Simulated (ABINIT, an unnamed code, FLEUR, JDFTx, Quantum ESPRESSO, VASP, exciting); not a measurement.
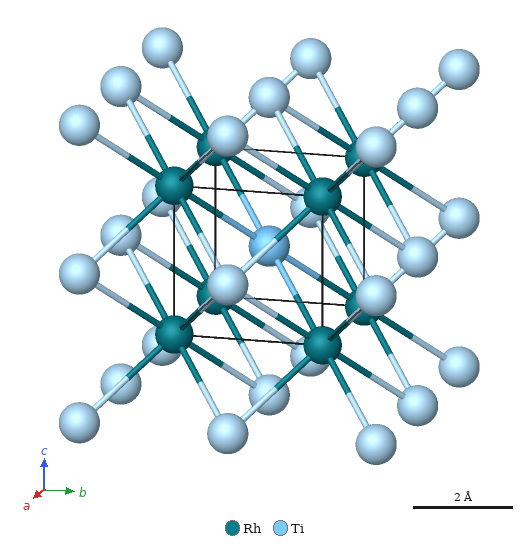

TiRh, caesium chloride (CsCl, B2) type, space group Pm-3m (No. 221), a = 3.115 Å, b = 3.115 Å, c = 3.115 Å, α = 90.00°, β = 90.00°, γ = 90.00° (15.12 Å³/atom). Shown here is a ball-and-stick view of the crystal, taken slightly off an axis. Lines trace the edges of the conventional unit cell. The first bonded neighbours in the surrounding cells are also shown, in fainter colours. The cell is a structure listed in the Materials Project. It needn't be the stable form of this composition.

The cell was scaled uniformly, at fixed shape and fractional positions, in eight programs or potential sets. Alike in all runs: functional PBE; k mesh 9 × 9 × 9 on the run's cell of 2 atoms; occupations fermi-dirac, width 0.05 eV; no spin polarisation; no spin-orbit coupling.

Energies from unnamed-code LAPW (all-electron):

```tsv
volume (Å³/atom)	E − E(lowest point) (meV/atom)
14.209	29.82
14.511	11.55
14.813	1.90
15.116	0.00
15.418	5.03
15.720	16.29
16.023	33.12
```

Question: What equilibrium volume and bulk modulus do these points give?

Answer: V0 = 15.04 Å³/atom (a0 = 3.110 Å), B0 = 188 GPa and B0′ = 4.4. V0 lies 0.5 % below the volume of the cell as given.

The same fit in all programs:

```tsv
program	V0 (Å³/atom)	a0 (Å)	B0 (GPa)	B0′
unnamed-code LAPW (all-electron)	15.04	3.110	188	4.4
unnamed code (unnamed-code PAW soft_1)	15.05	3.110	188	4.4
FLEUR (all-electron)	15.05	3.110	188	4.4
Quantum ESPRESSO (SSSP 1.3 efficiency)	15.03	3.109	188	4.5
exciting (all-electron)	15.06	3.111	187	4.6
ABINIT (JTH PAW PBE v2.0)	?	?	?	?
VASP (PBE potentials, release 64 Rh_pv, Ti_sv)	15.05	3.111	187	4.5
JDFTx (PseudoDojo 0.5 standard)	15.06	3.112	187	4.4
```

Question: Estimate the row of ABINIT (JTH PAW PBE v2.0).

Answer: V0 = 15.06 Å³/atom, a0 = 3.111 Å, B0 = 188 GPa and B0′ = 4.8. The other rows span 15.03 to 15.06 Å³/atom and 187 to 188 GPa.

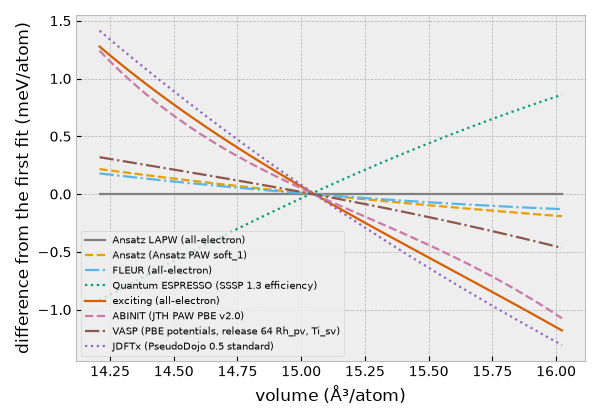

Each fitted curve, counted from its own minimum, less that of unnamed-code LAPW (all-electron). With one functional throughout, the spread comes from potentials, basis sets and numerical settings; B0′ is uncertain by a few tenths over so narrow a range.

Wall times with 2 atoms in the input, where recorded: PBE equation of state in the unnamed code (2 runs), 8 to 75 s each on one thread. They ran on various Arm Neoverse and Intel Xeon processors. The hosts were shared, and the unnamed code was a development build. Quantum ESPRESSO was version 7.5.
